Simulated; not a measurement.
Geometry relaxation, with input and output: ZrNb5N6 (part 1 of 2)

- system: ZrNb5N6 (12 atoms in the cell)
- method: DFT PBEsol, scalar-relativistic, plane waves, PAW, no spin polarisation

The structure derives from an entry of the Crystallography Open Database. It belongs to a series of runs on one base structure; here: superlattice of 5 and 1 planes along [0 0 1]. Figures and captions count atoms from 1; the log counts them from 0 in places.

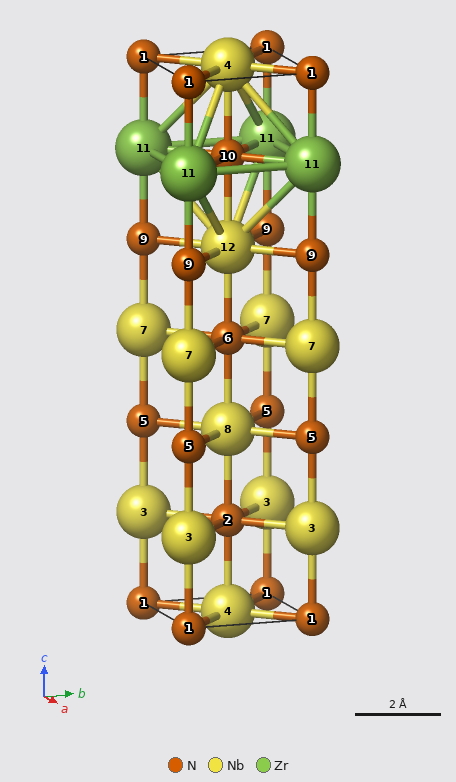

Figure 1. The starting structure (ball-and-stick view of the cell of the calculation, seen slightly off an axis; atoms are numbered from 1 in the order of the input).

**Key numbers**

```csv
quantity,value
outcome,converged
space group (tolerance 0.01 Å),P4/mmm (123)
electrons treated,107
free energy,−28892.1773 eV
Fermi energy,20.126 eV
gap on the k-point mesh,none (metallic)
pressure,0.00 GPa
final volume,128.66 Å³
largest force (length of the vector) at the end,under 0.001 eV/Å
final cell,"a = 3.116 Å, b = 3.116 Å, c = 13.249 Å, α = 90.00°, β = 90.00°, γ = 90.00°"
hardware,"2 threads of Intel Xeon @ 2.90GHz (Ice Lake), 32 GiB of memory available, shared host"
wall time,3.3 min (CPU time 6.4 min)
peak memory,0.85 GiB
```

**Remarks**

The cell holds an odd number of electrons but the run has no spin polarisation.

**Input file**
```yaml
crystal:
  lattice:
    - [3.1177117719, 0.0, 0.0]
    - [0.0, 3.1177117719, 0.0]
    - [0.0, 0.0, 13.2273308143]
  atoms:
    - { symbol: "N", position: [0.0, 0.0, 0.0] }
    - { symbol: "N", position: [0.5, 0.5, 0.1666666667] }
    - { symbol: Nb, position: [0.0, 0.0, 0.1666666667] }
    - { symbol: Nb, position: [0.5, 0.5, 0.0] }
    - { symbol: "N", position: [0.0, 0.0, 0.3333333333] }
    - { symbol: "N", position: [0.5, 0.5, 0.5] }
    - { symbol: Nb, position: [0.0, 0.0, 0.5] }
    - { symbol: Nb, position: [0.5, 0.5, 0.3333333333] }
    - { symbol: "N", position: [0.0, 0.0, 0.6666666667] }
    - { symbol: "N", position: [0.5, 0.5, 0.8333333333] }
    - { symbol: Zr, position: [0.0, 0.0, 0.8333333333] }
    - { symbol: Nb, position: [0.5, 0.5, 0.6666666667] }
basis:
  ecutwfc: 420
kpoints:
  mp_grid: { grid: [12, 12, 4] }
hamiltonian:
  xc: pbesol
scf:
  occupations: { method: gaussian, width: 0.1 }
output:
  forces: true
  stress: true
  eigenvalues: true
  populations: true
relax:
  adjacent_minimum: "off"
  f_tol: 0.01
  max_steps: 45
  cell: { stress_tol: 0.05 }
```

Launch command:
```bash
dft run input.yaml --threads 2 --pin off --max-ram 5120MiB --backend cpu --events-out ev --progress --plain --runs-dir out
```

**What the program printed**
```
Engine: dft, x86_64-unknown-linux-gnu
Pseudopotentials: kind: paw
Pseudopotential: N, paw, valence charge 5, recommended cutoff 420 eV (normal), N.paw
Pseudopotential: Nb, paw, valence charge 13, recommended cutoff 420 eV (normal), Nb.paw
Pseudopotential: Zr, paw, valence charge 12, recommended cutoff 420 eV (normal), Zr.paw
Functional definition: PBEsol
  exchange = pbesol_x
  correlation = pbesol_c
Crystal: 12 atoms, lattice volume = 128.571 Å³
Basis set: ecut = 420 eV, 2533 PW (Γ), exchange–correlation on 48×48×180 points (8 copies of the dense FFT grid, shifted against one another)
Bands: 66, of which v1, the nominal top of the filled ones, is band 54 counted from 1 (53 counted from 0)
Symmetry: 16 space group operations
Space group: P4/mmm (ITA 123), of the structure as read, at distance tolerance 5.0e-5 Å
k-points: 84 of 576
Non-local potential: N, projectors of the file, l = 0: 2, l = 1: 2, l = 2: 1
Non-local potential: Nb, projectors of the file, l = 0: 3, l = 1: 2, l = 2: 2, l = 3: 1
Non-local potential: Zr, projectors of the file, l = 0: 3, l = 1: 2, l = 2: 2, l = 3: 2
PAW form: soft (Blöchl's): semilocal exchange-correlation on the pseudo side does not see the compensation charge
PAW frozen core: N, regenerated for the run's functional, and the local potential with it (the file was generated under x = pbe(κ = 0.804, μ = 0.2195149727645171), c = pbe(β = 0.06672455060314922))
PAW frozen core: Nb, regenerated for the run's functional, and the local potential with it (the file was generated under x = pbe(κ = 0.804, μ = 0.2195149727645171), c = pbe(β = 0.06672455060314922))
PAW frozen core: Zr, regenerated for the run's functional, and the local potential with it (the file was generated under x = pbe(κ = 0.804, μ = 0.2195149727645171), c = pbe(β = 0.06672455060314922))
PAW one-centre angular grid: N, 110 points (default); XC on 64 Gauss nodes
PAW one-centre angular grid: Nb, 590 points (default); XC on 64 Gauss nodes
PAW one-centre angular grid: Zr, 590 points (default); XC on 64 Gauss nodes
Initial density: superposition of atomic densities (neutral atoms: chi_scale 0, normalization atom), corrected by the library's trained network
Initial wavefunctions: pseudopotential atomic-orbital guess
Functional: x = pbesol(κ = 0.804, μ = 0.12345679012345678), c = pbesol(β = 0.046)
SCF iter   1: F=—  HF=-28892.179937 eV  |F-HF|=—  |Δ(HF+E_count)|=         —  Δρ=1.31e-2  dr2=2.86e-1  ethr=1.77e-3  ⟨swp⟩=4.9  Hψ=20688  notcnv=0
preconditioner: auto → Kerker (q_TF=auto, 2.646 Å⁻¹)  [metal: Δε(μ)=0.009 eV  Ē_g=8.830 eV  σ=0.100 eV  W_gap=0.05  n_scr=38 (ndim 8)  ℏωp=25.2 eV  f_vac=0.000  D(μ)=5.78/eV (n_scr^D=52)]
SCF iter   2: F=—  HF=-28892.128500 eV  |F-HF|=—  |Δ(HF+E_count)|=   5.14e-2  Δρ=4.75e-3  dr2=6.29e-2  ethr=2.67e-4  ⟨swp⟩=2.0  Hψ=7060  notcnv=0  defer=21
SCF iter   3: F=—  HF=-28892.118905 eV  |F-HF|=—  |Δ(HF+E_count)|=   9.60e-3  Δρ=1.15e-3  dr2=8.73e-3  ethr=5.88e-5  ⟨swp⟩=2.0  Hψ=6915  notcnv=0  defer=21
SCF iter   4: F=—  HF=-28892.118192 eV  |F-HF|=—  |Δ(HF+E_count)|=   7.12e-4  Δρ=3.22e-4  dr2=3.78e-4  ethr=8.16e-6  ⟨swp⟩=2.0  Hψ=5865  notcnv=0  defer=21
SCF iter   5: F=—  HF=-28892.118146 eV  |F-HF|=—  |Δ(HF+E_count)|=   4.61e-5  Δρ=9.62e-5  dr2=3.56e-5  ethr=3.54e-7  ⟨swp⟩=2.0  Hψ=7080  notcnv=0  defer=21
SCF iter   6: F=—  HF=-28892.118466 eV  |F-HF|=—  |Δ(HF+E_count)|=   3.20e-4  Δρ=2.04e-5  dr2=1.10e-6  ethr=3.33e-8  ⟨swp⟩=2.0  Hψ=7529  notcnv=0  defer=126
SCF iter   7: F=-28892.118466 eV  HF=-28892.118466 eV  |F-HF|=2.44e-8  |Δ(HF+E_count)|=   1.12e-7  Δρ=5.78e-6  dr2=4.45e-8  ethr=9.35e-11  ⟨swp⟩=9.5  Hψ=21815  notcnv=0
SCF 1 converged in 7 iterations: F = -28892.118466 eV  dr2 = 4.45e-8
  greatest PAW one-centre occupation: 0.998 electrons in one spin orbital (limit 2), on the Nb atom at site 6 (counted from 0), in its partial waves of l = 0
relax step   1: F+E_penalty+E_count = -28892.11846573 eV  Δ(F+E_penalty+E_count) = +0.000e0 eV  max|allowed force component| = 5.095e-1 eV/Å  Δτ_max = 0.0000 Å  P = -0.204 GPa  Ω = 128.571 Å³  (7 SCF iters, dr2 threshold 1.00e-7 eV, accepted)
Crystal: 12 atoms, lattice volume = 128.457 Å³
Initial density: handed on by an earlier stage of this run
Initial wavefunctions: those handed on with the density
iter 1 solved again at ethr=4.65e-5 eV; its pass at ethr=3.10e-3 eV (dr2=4.97e-2 eV) is discarded
SCF iter   1: F=—  HF=-28892.169567 eV  |F-HF|=—  |Δ(HF+E_count)|=         —  Δρ=4.38e-3  dr2=4.60e-2  ethr=4.65e-5  ⟨swp⟩=1.5  Hψ=20561  notcnv=0
preconditioner: auto → Kerker (q_TF=auto, 2.646 Å⁻¹)  [metal: Δε(μ)=0.018 eV  Ē_g=8.896 eV  σ=0.100 eV  W_gap=0.10  n_scr=38 (ndim 8)  ℏωp=25.2 eV  f_vac=0.000  D(μ)=6.78/eV (n_scr^D=68)]
SCF iter   2: F=—  HF=-28892.165366 eV  |F-HF|=—  |Δ(HF+E_count)|=   4.20e-3  Δρ=2.50e-3  dr2=1.78e-2  ethr=4.30e-5  ⟨swp⟩=1.0  Hψ=5544  notcnv=0
SCF iter   3: F=—  HF=-28892.162604 eV  |F-HF|=—  |Δ(HF+E_count)|=   2.76e-3  Δρ=3.48e-4  dr2=3.21e-4  ethr=1.66e-5  ⟨swp⟩=2.0  Hψ=7036  notcnv=0
SCF iter   4: F=—  HF=-28892.162742 eV  |F-HF|=—  |Δ(HF+E_count)|=   1.39e-4  Δρ=8.86e-5  dr2=3.00e-5  ethr=3.00e-7  ⟨swp⟩=2.0  Hψ=7511  notcnv=0
SCF iter   5: F=—  HF=-28892.162737 eV  |F-HF|=—  |Δ(HF+E_count)|=   4.73e-6  Δρ=3.29e-5  dr2=2.04e-6  ethr=2.81e-8  ⟨swp⟩=2.0  Hψ=7601  notcnv=0
SCF iter   6: F=-28892.162737 eV  HF=-28892.162737 eV  |F-HF|=1.35e-7  |Δ(HF+E_count)|=   4.90e-7  Δρ=8.05e-6  dr2=1.71e-7  ethr=1.12e-9  ⟨swp⟩=7.6  Hψ=21491  notcnv=0
SCF 2 converged in 6 iterations: F = -28892.162737 eV  dr2 = 1.71e-7
  greatest PAW one-centre occupation: 0.998 electrons in one spin orbital (limit 2), on the Nb atom at site 7 (counted from 0), in its partial waves of l = 0
relax step   2: F+E_penalty+E_count = -28892.16273684 eV  Δ(F+E_penalty+E_count) = -4.427e-2 eV  max|allowed force component| = 2.311e-1 eV/Å  Δτ_max = 0.0389 Å  P = +0.183 GPa  Ω = 128.457 Å³  energy of the carried Pulay correction = +3.095e-4 eV  (6 SCF iters, dr2 threshold 1.20e-6 eV, accepted)
Crystal: 12 atoms, lattice volume = 128.592 Å³
iter 1 solved again at ethr=2.29e-4 eV; its pass at ethr=3.10e-3 eV (dr2=2.45e-1 eV) is discarded
SCF iter   1: F=—  HF=-28892.191117 eV  |F-HF|=—  |Δ(HF+E_count)|=         —  Δρ=5.00e-3  dr2=2.31e-1  ethr=2.29e-4  ⟨swp⟩=1.0  Hψ=20142  notcnv=0
preconditioner: auto → Kerker (q_TF=auto, 2.646 Å⁻¹)  [metal: Δε(μ)=0.002 eV  Ē_g=8.876 eV  σ=0.100 eV  W_gap=0.01  n_scr=38 (ndim 8)  ℏωp=25.2 eV  f_vac=0.000  D(μ)=7.00/eV (n_scr^D=76)]
SCF iter   2: F=—  HF=-28892.181563 eV  |F-HF|=—  |Δ(HF+E_count)|=   9.55e-3  Δρ=2.82e-3  dr2=1.01e-1  ethr=2.16e-4  ⟨swp⟩=1.0  Hψ=5544  notcnv=0
SCF iter   3: F=—  HF=-28892.174263 eV  |F-HF|=—  |Δ(HF+E_count)|=   7.30e-3  Δρ=6.25e-4  dr2=4.41e-3  ethr=9.46e-5  ⟨swp⟩=1.7  Hψ=5692  notcnv=0
SCF iter   4: F=—  HF=-28892.173833 eV  |F-HF|=—  |Δ(HF+E_count)|=   4.30e-4  Δρ=1.72e-4  dr2=9.74e-5  ethr=4.12e-6  ⟨swp⟩=2.0  Hψ=6086  notcnv=0
SCF iter   5: F=—  HF=-28892.173961 eV  |F-HF|=—  |Δ(HF+E_count)|=   1.28e-4  Δρ=7.25e-5  dr2=1.26e-5  ethr=9.10e-8  ⟨swp⟩=2.0  Hψ=7435  notcnv=0
SCF iter   6: F=—  HF=-28892.173959 eV  |F-HF|=—  |Δ(HF+E_count)|=   1.58e-6  Δρ=1.72e-5  dr2=1.24e-6  ethr=1.18e-8  ⟨swp⟩=2.1  Hψ=7184  notcnv=0
SCF iter   7: F=-28892.173959 eV  HF=-28892.173959 eV  |F-HF|=8.21e-8  |Δ(HF+E_count)|=   1.38e-7  Δρ=4.98e-6  dr2=9.46e-8  ethr=1.12e-9  ⟨swp⟩=6.8  Hψ=19460  notcnv=0
SCF 3 converged in 7 iterations: F = -28892.173959 eV  dr2 = 9.46e-8
relax step   3: F+E_penalty+E_count = -28892.17395899 eV  Δ(F+E_penalty+E_count) = -1.122e-2 eV  max|allowed force component| = 1.053e-1 eV/Å  Δτ_max = 0.0272 Å  P = +0.033 GPa  Ω = 128.592 Å³  energy of the carried Pulay correction = -5.575e-5 eV  (7 SCF iters, dr2 threshold 1.20e-6 eV, accepted)
Crystal: 12 atoms, lattice volume = 128.775 Å³
Basis set: ecut = 420 eV, 2549 PW (Γ), exchange–correlation on 48×48×180 points (8 copies of the dense FFT grid, shifted against one another)
iter 1 solved again at ethr=2.32e-4 eV; its pass at ethr=3.10e-3 eV (dr2=2.48e-1 eV) is discarded
SCF iter   1: F=—  HF=-28892.194592 eV  |F-HF|=—  |Δ(HF+E_count)|=         —  Δρ=5.64e-3  dr2=2.36e-1  ethr=2.32e-4  ⟨swp⟩=1.1  Hψ=20262  notcnv=0
preconditioner: auto → Kerker (q_TF=auto, 2.645 Å⁻¹)  [metal: Δε(μ)=0.013 eV  Ē_g=8.877 eV  σ=0.100 eV  W_gap=0.07  n_scr=38 (ndim 8)  ℏωp=25.1 eV  f_vac=0.000  D(μ)=6.49/eV (n_scr^D=68)]
SCF iter   2: F=—  HF=-28892.183261 eV  |F-HF|=—  |Δ(HF+E_count)|=   1.13e-2  Δρ=3.07e-3  dr2=8.90e-2  ethr=2.21e-4  ⟨swp⟩=1.0  Hψ=5544  notcnv=0
SCF iter   3: F=—  HF=-28892.175986 eV  |F-HF|=—  |Δ(HF+E_count)|=   7.28e-3  Δρ=6.57e-4  dr2=1.48e-3  ethr=8.32e-5  ⟨swp⟩=1.6  Hψ=5682  notcnv=0
SCF iter   4: F=—  HF=-28892.175613 eV  |F-HF|=—  |Δ(HF+E_count)|=   3.74e-4  Δρ=1.68e-4  dr2=1.31e-4  ethr=1.38e-6  ⟨swp⟩=2.0  Hψ=7533  notcnv=0
SCF iter   5: F=—  HF=-28892.175677 eV  |F-HF|=—  |Δ(HF+E_count)|=   6.43e-5  Δρ=6.97e-5  dr2=1.08e-5  ethr=1.22e-7  ⟨swp⟩=2.0  Hψ=7523  notcnv=0
SCF iter   6: F=—  HF=-28892.175676 eV  |F-HF|=—  |Δ(HF+E_count)|=   1.12e-6  Δρ=1.41e-5  dr2=1.85e-6  ethr=1.01e-8  ⟨swp⟩=2.1  Hψ=6982  notcnv=0
SCF iter   7: F=-28892.175676 eV  HF=-28892.175676 eV  |F-HF|=1.15e-7  |Δ(HF+E_count)|=   9.52e-8  Δρ=3.43e-6  dr2=1.22e-7  ethr=6.47e-10  ⟨swp⟩=6.3  Hψ=18922  notcnv=0
the search or the solves at the SCF's close seem to have found levels that the self-consistency loop had missed (the run counts 1). By its estimate they hold under 1e-12 electrons; where the run keeps them, the occupations were computed again with them
SCF 4 converged in 7 iterations: F = -28892.175676 eV  dr2 = 1.22e-7
relax step   4: F+E_penalty+E_count = -28892.17567575 eV  Δ(F+E_penalty+E_count) = -1.717e-3 eV  max|allowed force component| = 6.510e-2 eV/Å  Δτ_max = 0.0227 Å  P = -0.207 GPa  Ω = 128.775 Å³  energy of the carried Pulay correction = -5.513e-4 eV  (7 SCF iters, dr2 threshold 6.93e-7 eV, accepted)
Crystal: 12 atoms, lattice volume = 128.608 Å³
iter 1 solved again at ethr=2.46e-5 eV; its pass at ethr=3.10e-3 eV (dr2=2.63e-2 eV) is discarded
SCF iter   1: F=—  HF=-28892.179392 eV  |F-HF|=—  |Δ(HF+E_count)|=         —  Δρ=2.02e-3  dr2=2.47e-2  ethr=2.46e-5  ⟨swp⟩=1.1  Hψ=19408  notcnv=0
preconditioner: auto → Kerker (q_TF=auto, 2.646 Å⁻¹)  [metal: Δε(μ)=0.012 eV  Ē_g=8.892 eV  σ=0.100 eV  W_gap=0.07  n_scr=38 (ndim 8)  ℏωp=25.2 eV  f_vac=0.000  D(μ)=6.43/eV (n_scr^D=68)]
SCF iter   2: F=—  HF=-28892.177968 eV  |F-HF|=—  |Δ(HF+E_count)|=   1.42e-3  Δρ=1.09e-3  dr2=9.33e-3  ethr=2.31e-5  ⟨swp⟩=1.0  Hψ=5544  notcnv=0
SCF iter   3: F=—  HF=-28892.177036 eV  |F-HF|=—  |Δ(HF+E_count)|=   9.32e-4  Δρ=2.28e-4  dr2=2.37e-4  ethr=8.72e-6  ⟨swp⟩=1.8  Hψ=5740  notcnv=0
SCF iter   4: F=—  HF=-28892.177084 eV  |F-HF|=—  |Δ(HF+E_count)|=   4.84e-5  Δρ=6.66e-5  dr2=1.94e-5  ethr=2.21e-7  ⟨swp⟩=2.0  Hψ=7477  notcnv=0
SCF iter   5: F=—  HF=-28892.177082 eV  |F-HF|=—  |Δ(HF+E_count)|=   2.79e-6  Δρ=2.17e-5  dr2=1.66e-6  ethr=1.81e-8  ⟨swp⟩=2.0  Hψ=7435  notcnv=0
SCF iter   6: F=-28892.177081 eV  HF=-28892.177081 eV  |F-HF|=2.18e-7  |Δ(HF+E_count)|=   1.57e-7  Δρ=4.88e-6  dr2=2.33e-7  ethr=2.65e-10  ⟨swp⟩=6.4  Hψ=21432  notcnv=0
SCF 5 converged in 6 iterations: F = -28892.177081 eV  dr2 = 2.33e-7
relax step   5: F+E_penalty+E_count = -28892.17708127 eV  Δ(F+E_penalty+E_count) = -1.406e-3 eV  max|allowed force component| = 1.219e-2 eV/Å  Δτ_max = 0.0084 Å  P = +0.115 GPa  Ω = 128.608 Å³  energy of the carried Pulay correction = -1.004e-4 eV  (6 SCF iters, dr2 threshold 2.84e-7 eV, accepted)
Crystal: 12 atoms, lattice volume = 128.689 Å³
iter 1 solved again at ethr=1.95e-7 eV; its pass at ethr=3.10e-3 eV (dr2=2.08e-4 eV) is discarded
SCF iter   1: F=—  HF=-28892.176811 eV  |F-HF|=—  |Δ(HF+E_count)|=         —  Δρ=2.07e-4  dr2=1.93e-4  ethr=1.95e-7  ⟨swp⟩=1.0  Hψ=19531  notcnv=0
preconditioner: auto → Kerker (q_TF=auto, 2.646 Å⁻¹)  [metal: Δε(μ)=0.014 eV  Ē_g=8.887 eV  σ=0.100 eV  W_gap=0.08  n_scr=38 (ndim 8)  ℏωp=25.1 eV  f_vac=0.000  D(μ)=6.45/eV (n_scr^D=68)]
SCF iter   2: F=—  HF=-28892.176800 eV  |F-HF|=—  |Δ(HF+E_count)|=   1.14e-5  Δρ=9.71e-5  dr2=6.40e-5  ethr=1.81e-7  ⟨swp⟩=1.0  Hψ=5544  notcnv=0
SCF iter   3: F=—  HF=-28892.176893 eV  |F-HF|=—  |Δ(HF+E_count)|=   9.34e-5  Δρ=2.03e-5  dr2=2.72e-6  ethr=5.98e-8  ⟨swp⟩=1.6  Hψ=5665  notcnv=0
SCF iter   4: F=—  HF=-28892.176893 eV  |F-HF|=—  |Δ(HF+E_count)|=   3.51e-7  Δρ=7.24e-6  dr2=1.79e-7  ethr=2.54e-9  ⟨swp⟩=2.0  Hψ=6174  notcnv=0
iter 5 did not close the SCF: its close was put off for the readings that it lacked (scf_convergence_deferred on its scf_iter line)
SCF iter   5: F=-28892.176893 eV  HF=-28892.176893 eV  |F-HF|=8.47e-9  |Δ(HF+E_count)|=   3.39e-8  Δρ=2.41e-6  dr2=1.08e-8  ethr=1.67e-10  ⟨swp⟩=2.0  Hψ=7534  notcnv=0
SCF iter   6: F=-28892.176893 eV  HF=-28892.176893 eV  |F-HF|=5.46e-10  |Δ(HF+E_count)|=   2.14e-9  Δρ=6.70e-7  dr2=7.84e-10  ethr=1.01e-11  ⟨swp⟩=2.1  Hψ=15550  notcnv=0
SCF 6 converged in 6 iterations: F = -28892.176893 eV  dr2 = 7.84e-10
relax step   6: F+E_penalty+E_count = -28892.17689284 eV  Δ(F+E_penalty+E_count) = +1.884e-4 eV  max|allowed force component| = 2.874e-3 eV/Å  Δτ_max = 0.0009 Å  P = -0.084 GPa  Ω = 128.689 Å³  energy of the carried Pulay correction = -3.182e-4 eV  (6 SCF iters, dr2 threshold 6.65e-8 eV, accepted)
Crystal: 12 atoms, lattice volume = 128.657 Å³
iter 1 solved again at ethr=3.56e-8 eV; its pass at ethr=3.10e-3 eV (dr2=3.81e-5 eV) is discarded
SCF iter   1: F=—  HF=-28892.176889 eV  |F-HF|=—  |Δ(HF+E_count)|=         —  Δρ=9.19e-5  dr2=3.56e-5  ethr=3.56e-8  ⟨swp⟩=1.1  Hψ=19527  notcnv=0
preconditioner: auto → Kerker (q_TF=auto, 2.646 Å⁻¹)  [metal: Δε(μ)=0.014 eV  Ē_g=8.890 eV  σ=0.100 eV  W_gap=0.08  n_scr=38 (ndim 8)  ℏωp=25.1 eV  f_vac=0.000  D(μ)=6.44/eV (n_scr^D=68)]
SCF iter   2: F=—  HF=-28892.176988 eV  |F-HF|=—  |Δ(HF+E_count)|=   9.84e-5  Δρ=4.60e-5  dr2=1.31e-5  ethr=3.32e-8  ⟨swp⟩=1.0  Hψ=5545  notcnv=0
SCF iter   3: F=—  HF=-28892.176989 eV  |F-HF|=—  |Δ(HF+E_count)|=   1.50e-6  Δρ=1.02e-5  dr2=5.30e-7  ethr=1.23e-8  ⟨swp⟩=1.6  Hψ=5690  notcnv=0
SCF iter   4: F=—  HF=-28892.176989 eV  |F-HF|=—  |Δ(HF+E_count)|=   1.00e-7  Δρ=3.72e-6  dr2=5.53e-8  ethr=4.95e-10  ⟨swp⟩=2.0  Hψ=7304  notcnv=0
iter 5 did not close the SCF: its close was put off for the readings that it lacked (scf_convergence_deferred on its scf_iter line)
SCF iter   5: F=-28892.176989 eV  HF=-28892.176989 eV  |F-HF|=2.38e-9  |Δ(HF+E_count)|=   9.56e-9  Δρ=1.18e-6  dr2=3.09e-9  ethr=5.17e-11  ⟨swp⟩=2.0  Hψ=7618  notcnv=0
SCF iter   6: F=-28892.176989 eV  HF=-28892.176989 eV  |F-HF|=4.11e-10  |Δ(HF+E_count)|=  4.44e-10  Δρ=2.64e-7  dr2=4.48e-10  ethr=2.89e-12  ⟨swp⟩=2.0  Hψ=15188  notcnv=0
SCF 7 converged in 6 iterations: F = -28892.176989 eV  dr2 = 4.48e-10
relax step   7: F+E_penalty+E_count = -28892.17698916 eV  Δ(F+E_penalty+E_count) = -9.632e-5 eV  max|allowed force component| = 1.007e-4 eV/Å  Δτ_max = 0.0004 Å  P = +0.000 GPa  Ω = 128.657 Å³  energy of the carried Pulay correction = -2.326e-4 eV  (6 SCF iters, dr2 threshold 1.91e-8 eV, accepted)
Initial wavefunctions: pseudopotential atomic-orbital guess (no wavefunctions were taken with the density)
iter 1 solved again at ethr=5.79e-8 eV; its pass at ethr=3.10e-3 eV (dr2=6.19e-5 eV) is discarded
SCF iter   1: F=—  HF=-28892.177163 eV  |F-HF|=—  |Δ(HF+E_count)|=         —  Δρ=1.02e-5  dr2=2.14e-8  ethr=5.79e-8  ⟨swp⟩=3.4  Hψ=36855  notcnv=0
SCF iter   2: F=—  HF=-28892.177267 eV  |F-HF|=—  |Δ(HF+E_count)|=   1.04e-4  Δρ=5.20e-6  dr2=5.07e-9  ethr=2.00e-11  ⟨swp⟩=3.1  Hψ=14106  notcnv=0
SCF iter   3: F=—  HF=-28892.177267 eV  |F-HF|=—  |Δ(HF+E_count)|=   6.05e-9  Δρ=2.52e-6  dr2=1.11e-9  ethr=4.74e-12  ⟨swp⟩=2.0  Hψ=6683  notcnv=0
iter 4 did not close the SCF: its close was put off for the readings that it lacked (scf_convergence_deferred on its scf_iter line)
SCF iter   4: F=-28892.177267 eV  HF=-28892.177267 eV  |F-HF|=1.46e-11  |Δ(HF+E_count)|=   2.04e-9  Δρ=2.24e-7  dr2=3.52e-11  ethr=1.04e-12  ⟨swp⟩=2.0  Hψ=7390  notcnv=0
iter 5 did not close the SCF: its close was put off for the readings that it lacked (scf_convergence_deferred on its scf_iter line)
SCF iter   5: F=-28892.177267 eV  HF=-28892.177267 eV  |F-HF|=1.09e-11  |Δ(HF+E_count)|=  7.28e-12  Δρ=5.60e-8  dr2=6.45e-12  ethr=1.00e-12  ⟨swp⟩=1.0  Hψ=5544  notcnv=0
iter 6 did not close the SCF: its close was put off for the readings that it lacked (scf_convergence_deferred on its scf_iter line)
SCF iter   6: F=-28892.177267 eV  HF=-28892.177267 eV  |F-HF|=3.64e-12  |Δ(HF+E_count)|=    0.00e0  Δρ=1.30e-8  dr2=3.64e-13  ethr=1.00e-12  ⟨swp⟩=1.0  Hψ=5544  notcnv=0
iter 7 did not close the SCF: its close was put off for the readings that it lacked (scf_convergence_deferred on its scf_iter line)
SCF iter   7: F=-28892.177267 eV  HF=-28892.177267 eV  |F-HF|=3.64e-12  |Δ(HF+E_count)|=  3.64e-12  Δρ=3.92e-9  dr2=3.00e-14  ethr=1.00e-12  ⟨swp⟩=1.0  Hψ=5544  notcnv=0
SCF iter   8: F=-28892.177267 eV  HF=-28892.177267 eV  |F-HF|=0.00e0  |Δ(HF+E_count)|=  3.64e-12  Δρ=2.37e-9  dr2=4.75e-15  ethr=1.00e-12  ⟨swp⟩=1.6  Hψ=11770  notcnv=0
SCF 8 converged in 8 iterations: F = -28892.177267 eV  dr2 = 4.75e-15
relax step   8: F+E_penalty+E_count = -28892.17726746 eV  Δ(F+E_penalty+E_count) = -2.783e-4 eV  max|allowed force component| = 1.103e-4 eV/Å  Δτ_max = 0.0000 Å  P = +0.003 GPa  Ω = 128.657 Å³  stress off target by 6.43e-3 GPa  SCF on the basis re-selected at this cell (its energy is not comparable with the rows above)  (8 SCF iters)
```
